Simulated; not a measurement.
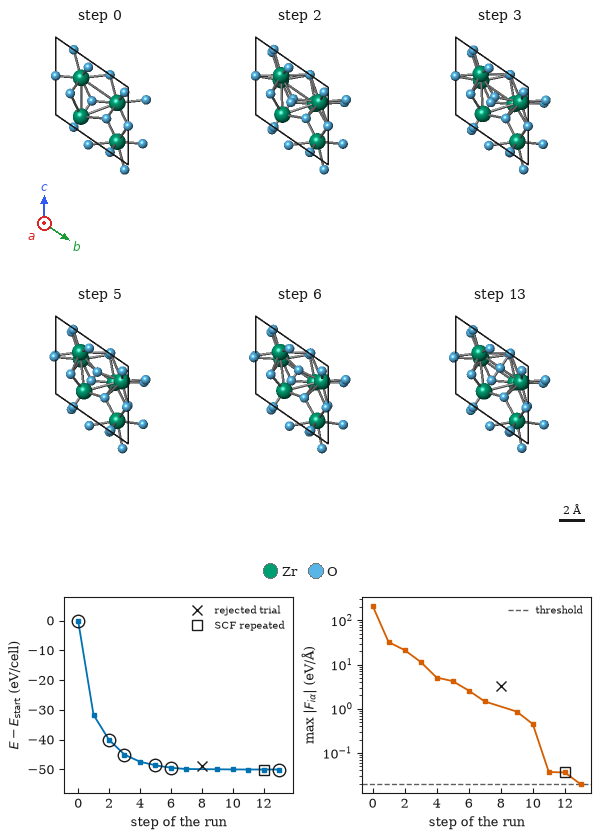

Frames of a relaxation of a defect cell of composition Zr$_{7}$O$_{16}$ (started half-way along a vacancy jump, in the symmetry of that start), marked on the history of the run. The picture is a ball-and-stick view of the cell of the calculation (origin shifted), seen along the a axis.

The calculation used an electronic-structure code, DFT PBEsol, scalar-relativistic, plane waves, PAW.

Input file:
```yaml
crystal:
  lattice:
    - [0.0, 7.1689604925, 0.0]
    - [7.1689604925, 0.0, 0.0]
    - [-3.5844802462, -3.5844802462, -5.1771128403]
  atoms:
    - { symbol: Zr, position: [-0.25, 1.0, 1.0] }
    - { symbol: Zr, position: [0.5, 0.5, 1.0] }
    - { symbol: Zr, position: [0.0, 0.5, 1.0] }
    - { symbol: Zr, position: [0.0, 0.0, 0.5] }
    - { symbol: Zr, position: [0.5, 0.0, 0.5] }
    - { symbol: Zr, position: [0.0, 0.5, 0.5] }
    - { symbol: Zr, position: [0.5, 0.5, 0.5] }
    - { symbol: O, position: [0.149258387, 0.899258387, 0.7985167741] }
    - { symbol: O, position: [0.649258387, 0.899258387, 0.7985167741] }
    - { symbol: O, position: [0.149258387, 0.399258387, 0.7985167741] }
    - { symbol: O, position: [0.649258387, 0.399258387, 0.7985167741] }
    - { symbol: O, position: [0.899258387, 0.649258387, 0.2985167741] }
    - { symbol: O, position: [0.399258387, 0.649258387, 0.2985167741] }
    - { symbol: O, position: [0.899258387, 0.149258387, 0.2985167741] }
    - { symbol: O, position: [0.399258387, 0.149258387, 0.2985167741] }
    - { symbol: O, position: [0.350741613, 0.100741613, 0.7014832259] }
    - { symbol: O, position: [0.850741613, 0.100741613, 0.7014832259] }
    - { symbol: O, position: [0.350741613, 0.600741613, 0.7014832259] }
    - { symbol: O, position: [0.850741613, 0.600741613, 0.7014832259] }
    - { symbol: O, position: [0.600741613, 0.850741613, 0.2014832259] }
    - { symbol: O, position: [0.100741613, 0.850741613, 0.2014832259] }
    - { symbol: O, position: [0.600741613, 0.350741613, 0.2014832259] }
    - { symbol: O, position: [0.100741613, 0.350741613, 0.2014832259] }
basis:
  ecutwfc: 420
kpoints:
  mp_grid: { grid: [4, 4, 4] }
hamiltonian:
  xc: pbesol
scf:
  occupations: { method: gaussian, width: 0.05 }
output:
  forces: true
  stress: true
  eigenvalues: true
  write_density: true
  write_potential: true
  elf: true
  volumetric_format: npy
relax:
  adjacent_minimum: "off"
  f_tol: 0.02
  max_steps: 60
  escape_saddle: false
```

Run as
```bash
dft run input.yaml --threads 4 --pin off --max-ram 9216MiB --backend cpu --events-out ev --progress --plain --runs-dir out
```

**What happens along the run?**

The energy falls by 50.027 eV per cell of the calculation in 11 accepted moves (13 points after the start). The largest force component goes from 220 to 0.019 eV/Å. The line search rejected the trial step at point 8 of the run, counted from 0. 1 step only repeated the SCF at the same geometry. O14 moves most: 1.18 Å along [1 1 2]. By element the largest moves are O 1.18 Å, Zr 0.42 Å. The cell doesn't change. Near-neighbour distances that change, for instance: O10–O14 2.589 → 1.450 Å, Zr1–O9 1.043 → 1.876 Å, Zr1–O14 1.545 → 2.311 Å, Zr1–O20 2.741 → 2.173 Å. Bond angles that change, for instance: Zr4–O14–Zr6 119.6° → 177.9°, Zr1–O14–Zr4 120.2° → 91.1°, Zr4–O12–Zr6 119.6° → 96.7°. From step 0 to 2: O9 moves most (0.24 Å), energy −40.065 eV per cell of the calculation. From step 2 to 3: O14 moves most (0.19 Å), energy −4.950 eV per cell of the calculation. From step 3 to 5: O14 moves most (0.39 Å), energy −3.599 eV per cell of the calculation. From step 5 to 6: O14 moves most (0.19 Å), energy −0.828 eV per cell of the calculation. From step 6 to 13: O14 moves most (0.20 Å), energy −0.585 eV per cell of the calculation.

Limits of the set-up: the periodic images lie only 7.2 Å apart, so the values are limited by the cell's size.

Timing: the PBEsol relaxation behind this (23 atoms in its input) needed 11 min (wall time) on 4 threads of Arm Neoverse N1, with a peak memory of 1.2 GiB. The host was shared with other jobs. The program was a development build.
